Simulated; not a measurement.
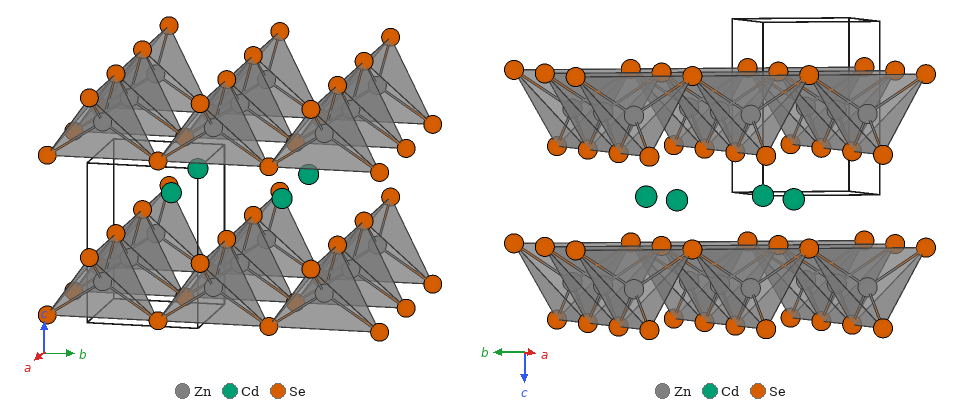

Polyhedra are drawn about Zn (bonds: Se–Zn below 2.8 Å); other atoms are plain spheres. Two views of the same piece.

ZnCdSe₂ (space group P-4m2, No. 115). Coordinates: the input geometry of an electronic-structure calculation (not necessarily at equilibrium).

> What figure surrounds each Zn atom, and what does it share with the other drawn polyhedra?

Zn: ZnSe4 tetrahedron, sharing corners with four neighbours.

> What is the connectivity of the polyhedra: isolated, groups, chains, layers or framework?

They form layers of corner-sharing tetrahedra parallel to (001). Their corner atoms also have Cd as close neighbours (those links are not drawn).

Time and hardware: the PBEsol single point behind this (4 atoms in its input) took 56 s of wall time on one thread (processor not recorded). The program was a development build.
